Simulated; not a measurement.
**Mending a geometry relaxation on Al3Ru2**

System: Al3Ru2 (5 atoms in the cell).
Method of the first run: DFT PBE, scalar-relativistic, plane waves, PAW, no spin polarisation.

The structure derives from a Materials Project entry. The run did not end well. Text and figures count atoms from 1; the logs count them from 0 in places.

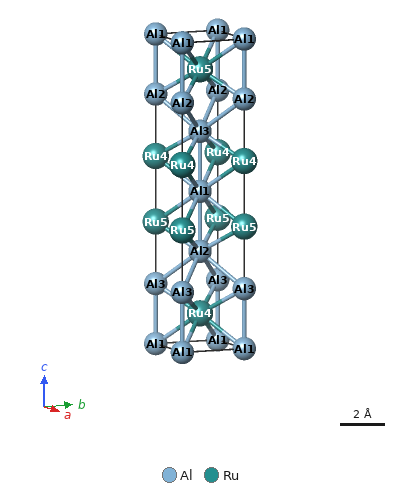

Fig. 1: The input geometry (ball-and-stick view of the cell 2 times as large as that of the calculation, set on its symmetry axes, seen slightly off an axis; atoms are numbered from 1 in the order of the input).

**Input file, the first run**
```yaml
crystal:
  lattice:
    - [-1.538900875, 1.538900875, 7.14310203]
    - [1.538900875, -1.538900875, 7.14310203]
    - [1.538900875, 1.538900875, -7.14310203]
  atoms:
    - { symbol: Al, position: [0.0, 0.0, 0.0] }
    - { symbol: Al, position: [0.80618462, 0.80618462, 0.0] }
    - { symbol: Al, position: [0.19381538, 0.19381538, 0.0] }
    - { symbol: Ru, position: [0.60586857, 0.60586857, 0.0] }
    - { symbol: Ru, position: [0.39413143, 0.39413143, 0.0] }
basis:
  ecutwfc: 200
kpoints:
  mp_grid: { grid: [16, 16, 16] }
hamiltonian:
  xc: pbe
scf:
  occupations: { method: gaussian, width: 0.1 }
output:
  forces: true
  stress: true
  eigenvalues: true
relax:
  adjacent_minimum: "off"
  f_tol: 0.01
  max_steps: 60
  cell: { stress_tol: 0.05 }
```

Command:
```bash
dft run input.yaml --threads 1 --pin off --max-ram 2560MiB --backend cpu --events-out ev --progress --plain --runs-dir out
```

Hardware: 1 thread of Arm Neoverse V1, 24 GiB of memory available, shared host.

**Output, shortened to warnings, some set-up lines, iterations and results (the first run)**
```
Warning: basis.ecutwfc = 200 eV is below the records' recommended 420 eV, and the density's cutoff is lower with it unless basis.ecutrho_ratio is high enough to keep the records' density cutoff: compare with a run at a higher cutoff
Error: variable-cell relaxation did not converge after 60 `relax_step` rows, as none of its last 24 fresh-basis SCF(s) at a relaxed cell met both thresholds with a finite energy. The last misses `relax.cell.stress_tol`: largest allowed force component 2.83e-4 eV/Å (`relax.f_tol` 1.00e-2 eV/Å), stress off the target on the free part of the cell 9.58e-2 GPa (`relax.cell.stress_tol` 5.00e-2 GPa), …
Basis set: ecut = 200 eV, 413 PW (Γ), FFT grids on a1+a3, a2+a3, a3, exchange–correlation on 30×30×72 points (8 copies of the dense FFT grid, shifted against one another)
Symmetry: 16 space group operations
k-points: 349 of 4096
Initial density: superposition of atomic densities (neutral atoms: chi_scale 0, normalization atom), corrected by the library's trained network
[...]
SCF iter   1: F=—  HF=-13356.088507 eV  |F-HF|=—  |Δ(HF+E_count)|=         —  Δρ=1.02e-1  dr2=4.93e0  ethr=1.77e-3  ⟨swp⟩=6.2  Hψ=41024  notcnv=0
SCF iter   2: F=—  HF=-13354.996060 eV  |F-HF|=—  |Δ(HF+E_count)|=    1.09e0  Δρ=4.82e-2  dr2=9.29e-1  ethr=1.77e-3  ⟨swp⟩=2.0  Hψ=20515  notcnv=0  defer=376
SCF iter   3: F=—  HF=-13354.751898 eV  |F-HF|=—  |Δ(HF+E_count)|=   2.44e-1  Δρ=5.96e-3  dr2=1.94e-2  ethr=1.77e-3  ⟨swp⟩=2.0  Hψ=17541  notcnv=0  defer=377
SCF iter   4: F=—  HF=-13354.751608 eV  |F-HF|=—  |Δ(HF+E_count)|=   2.90e-4  Δρ=7.91e-4  dr2=3.87e-4  ethr=4.73e-5  ⟨swp⟩=1.9  Hψ=14525  notcnv=0  defer=377
SCF iter   5: F=—  HF=-13354.751549 eV  |F-HF|=—  |Δ(HF+E_count)|=   5.90e-5  Δρ=1.21e-4  dr2=3.46e-5  ethr=9.45e-7  ⟨swp⟩=2.1  Hψ=15157  notcnv=0  defer=377
[... 485 lines ...]
SCF iter   4: F=—  HF=-13354.766922 eV  |F-HF|=—  |Δ(HF+E_count)|=  1.04e-10  Δρ=9.08e-7  dr2=4.54e-10  ethr=3.38e-11  ⟨swp⟩=2.8  Hψ=13628  notcnv=0
SCF iter   5: F=-13354.766922 eV  HF=-13354.766922 eV  |F-HF|=1.46e-11  |Δ(HF+E_count)|=  4.18e-11  Δρ=2.59e-7  dr2=4.50e-11  ethr=1.11e-12  ⟨swp⟩=1.0  Hψ=9074  notcnv=0
SCF iter   6: F=-13354.766922 eV  HF=-13354.766922 eV  |F-HF|=3.64e-12  |Δ(HF+E_count)|=  3.64e-12  Δρ=9.01e-8  dr2=8.53e-12  ethr=1.00e-12  ⟨swp⟩=2.0  Hψ=25804  notcnv=0
SCF 60 converged in 6 iterations: F = -13354.766922 eV  dr2 = 8.53e-12
relax step  60: F+E_penalty+E_count = -13354.76692151 eV  Δ(F+E_penalty+E_count) = -1.877e-3 eV  max|allowed force component| = 2.831e-4 eV/Å  Δτ_max = 0.0000 Å  P = +0.035 …
basis re-selected at this cell: Δ(F+E_penalty+E_count) = -1.877e-3 eV, ΔP = +0.039 GPa vs the last step (what re-selecting the basis moved, of the pressure what is left beyond the Pulay correction that the steps carried, after the strain that the cell walked since its last selection, with what the …
Step failed. What follows is not a result of the run: it is the report of the last solve that finished, which converged after 6 SCF iterations.
Free energy (F): -13354.766922 eV
Harris-Foulkes:  -13354.766922 eV  (|F-HF|=3.64e-12)
Internal energy: -13354.760543 eV  (E = F + TS)
E sigma→0 (E₀):  -13354.763732 eV
Entropy (-TS):   -0.006378 eV (-1.276 meV/atom)
Fermi energy:    14.730845 eV
--- Per-component energies (eV) ---
  E_band       = -291.135048
  E_kinetic    = 1153.807096
  E_local      = -4026.513387  (includes V_loc(G=0)·N_el)
  E_nonlocal   = 654.037865
  E_hartree    = 1473.957619
  E_xc         = -516.217534
  E_vxc        = -586.172011  (∫ρ·V_xc dr)
  E_paw        = -8305.095969  (= ΣΔE_a)
  E_vpaw       = -434.199436  (= ΣTr[D̂ρ^β])
  E_aug_tail   = -0.010462  (compensation charges beyond the density's cutoff)
  E_ewald      = -3788.725770
  E_smearing   = -0.006378  (= −TS)
  E_closure    = -0.000000  (closes the sum)
  Σ components = -13354.766922   (vs F -13354.766922, Δ=0.00e0)
--- Forces (eV/Å), atoms counted from 1 ---
  atom   1  Al     0.00000000     0.00000000     0.00000000
  atom   2  Al    -0.00000000     0.00000000     0.00017918
  atom   3  Al     0.00000000    -0.00000000    -0.00017918
  atom   4  Ru     0.00000000     0.00000000    -0.00028314
  atom   5  Ru     0.00000000     0.00000000     0.00028314
  max |Σ_I F_I| component: 2.06e-18 eV/Å
--- Stress (GPa, compression-positive) ---
        0.004359      -0.000000       0.000000
       -0.000000       0.004359       0.000000
        0.000000       0.000000       0.095835
  P = ⅓ Tr σ = 0.0349 GPa (0.349 kbar)
End of that report.
[...]
```

> What went wrong, and how is the input to be mended?

The run did not converge: “variable-cell relaxation did not converge after 60 `relax_step` rows, as none of its last 24 fresh-basis SCF(s) at a relaxed cell met both thresholds with a finite energy …” Its last values aren't those of a finished run. Warnings of the run: the cutoff is below the recommended one.

A run of the same system that converges differs from this input as follows (lines with − go, lines with + come):
```diff
-  ecutwfc: 200
+  ecutwfc: 420
```

**Output, shortened to warnings, some set-up lines, iterations and results (the second run)**
```
Basis set: ecut = 420 eV, 1331 PW (Γ), FFT grids on a1+a3, a2+a3, a3, exchange–correlation on 48×48×100 points (8 copies of the dense FFT grid, shifted against one another)
Symmetry: 16 space group operations
k-points: 349 of 4096
Initial density: superposition of atomic densities (neutral atoms: chi_scale 0, normalization atom), corrected by the library's trained network
[...]
SCF iter   1: F=—  HF=-13373.274293 eV  |F-HF|=—  |Δ(HF+E_count)|=         —  Δρ=4.11e-3  dr2=2.76e-2  ethr=1.77e-3  ⟨swp⟩=6.4  Hψ=42220  notcnv=0
SCF iter   2: F=—  HF=-13373.271027 eV  |F-HF|=—  |Δ(HF+E_count)|=   3.27e-3  Δρ=2.24e-3  dr2=1.05e-2  ethr=6.72e-5  ⟨swp⟩=1.0  Hψ=11867  notcnv=0
SCF iter   3: F=—  HF=-13373.269139 eV  |F-HF|=—  |Δ(HF+E_count)|=   1.89e-3  Δρ=4.15e-4  dr2=2.82e-4  ethr=2.57e-5  ⟨swp⟩=2.0  Hψ=11954  notcnv=0
SCF iter   4: F=—  HF=-13373.269081 eV  |F-HF|=—  |Δ(HF+E_count)|=   5.88e-5  Δρ=1.36e-4  dr2=1.98e-5  ethr=6.88e-7  ⟨swp⟩=2.1  Hψ=14132  notcnv=0
SCF iter   5: F=—  HF=-13373.269037 eV  |F-HF|=—  |Δ(HF+E_count)|=   4.36e-5  Δρ=3.59e-5  dr2=1.42e-6  ethr=4.84e-8  ⟨swp⟩=2.1  Hψ=13871  notcnv=0
[... 32 lines ...]
SCF iter   6: F=-13373.286406 eV  HF=-13373.286406 eV  |F-HF|=1.82e-12  |Δ(HF+E_count)|=  3.64e-12  Δρ=1.64e-8  dr2=4.05e-13  ethr=1.00e-12  ⟨swp⟩=1.0  Hψ=9074  notcnv=0
SCF iter   7: F=-13373.286406 eV  HF=-13373.286406 eV  |F-HF|=3.64e-12  |Δ(HF+E_count)|=  1.82e-12  Δρ=6.70e-9  dr2=5.06e-14  ethr=1.00e-12  ⟨swp⟩=1.0  Hψ=9074  notcnv=0
SCF iter   8: F=-13373.286406 eV  HF=-13373.286406 eV  |F-HF|=0.00e0  |Δ(HF+E_count)|=    0.00e0  Δρ=1.34e-9  dr2=1.21e-15  ethr=1.00e-12  ⟨swp⟩=1.7  Hψ=20077  notcnv=0
SCF 5 converged in 8 iterations: F = -13373.286406 eV  dr2 = 1.21e-15
relax step   5: F+E_penalty+E_count = -13373.28640625 eV  Δ(F+E_penalty+E_count) = -6.435e-4 eV  max|allowed force component| = 4.701e-3 eV/Å  Δτ_max = 0.0000 Å  P = +0.014 …
basis re-selected at this cell: Δ(F+E_penalty+E_count) = -6.435e-4 eV, ΔP = +0.006 GPa vs the last step (what re-selecting the basis moved, of the pressure what is left beyond the Pulay correction that the steps carried, after the strain that the cell walked since its last selection, with what the …
SCF converged after 8 iterations
Free energy (F): -13373.286406 eV
Harris-Foulkes:  -13373.286406 eV  (|F-HF|=0.00e0)
Internal energy: -13373.280215 eV  (E = F + TS)
E sigma→0 (E₀):  -13373.283310 eV
Entropy (-TS):   -0.006192 eV (-1.238 meV/atom)
Fermi energy:    14.394063 eV
--- Per-component energies (eV) ---
  E_band       = -278.341567
  E_kinetic    = 1109.705141
  E_local      = -4117.820296  (includes V_loc(G=0)·N_el)
  E_nonlocal   = 718.691759
  E_hartree    = 1519.716457
  E_xc         = -504.731905
  E_vxc        = -571.133793  (∫ρ·V_xc dr)
  E_paw        = -8325.688096  (= ΣΔE_a)
  E_vpaw       = -457.216939  (= ΣTr[D̂ρ^β])
  E_aug_tail   = -0.000355  (compensation charges beyond the density's cutoff)
  E_ewald      = -3773.152919
  E_smearing   = -0.006192  (= −TS)
  E_closure    = 0.000000  (closes the sum)
  Σ components = -13373.286406   (vs F -13373.286406, Δ=0.00e0)
--- Forces (eV/Å), atoms counted from 1 ---
  atom   1  Al    -0.00000000     0.00000000     0.00000000
  atom   2  Al     0.00000000    -0.00000000    -0.00470104
  atom   3  Al     0.00000000     0.00000000     0.00470104
  atom   4  Ru     0.00000000     0.00000000     0.00019212
  atom   5  Ru     0.00000000    -0.00000000    -0.00019212
  max |Σ_I F_I| component: 1.73e-18 eV/Å
--- Stress (GPa, compression-positive) ---
        0.015147       0.000000       0.000000
        0.000000       0.015147       0.000000
       -0.000000       0.000000       0.010891
  P = ⅓ Tr σ = 0.0137 GPa (0.137 kbar)
--- Relaxed structure (4 steps of the walk, 4 accepted, 1 SCFs on fresh bases) ---
  F+E_penalty+E_count = -13373.28640625 eV   max|allowed force component| = 4.701e-3 eV/Å   (the final SCF, on the basis selected at the relaxed cell)
  cell:  # Å, volume = 69.0674 Å³
    - [-1.5507814598621907, 1.5507814598621907, 7.179788347029234]
[...]
```

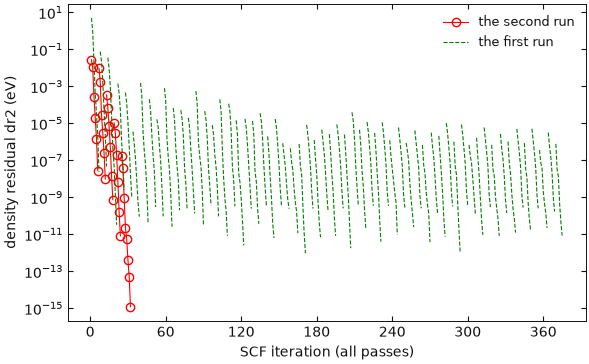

Fig. 2: Convergence of the two runs: density residual dr2 against the SCF iteration. A break in a curve parts two SCF passes. The second run takes 32 iterations in all, and the first run stops after 375.

**The two runs side by side**

```csv
quantity,the first run,the second run
outcome,not converged,converged
free energy per atom (eV),–,−2674.6573
gap on the mesh (eV),–,0.00
pressure (GPa),–,0.01
volume per atom (Å³),–,13.81
largest force (eV/Å),–,0.005
SCF iterations,–,32
irreducible k-points,–,349
wall time (shared host),12 min,2.7 min
```
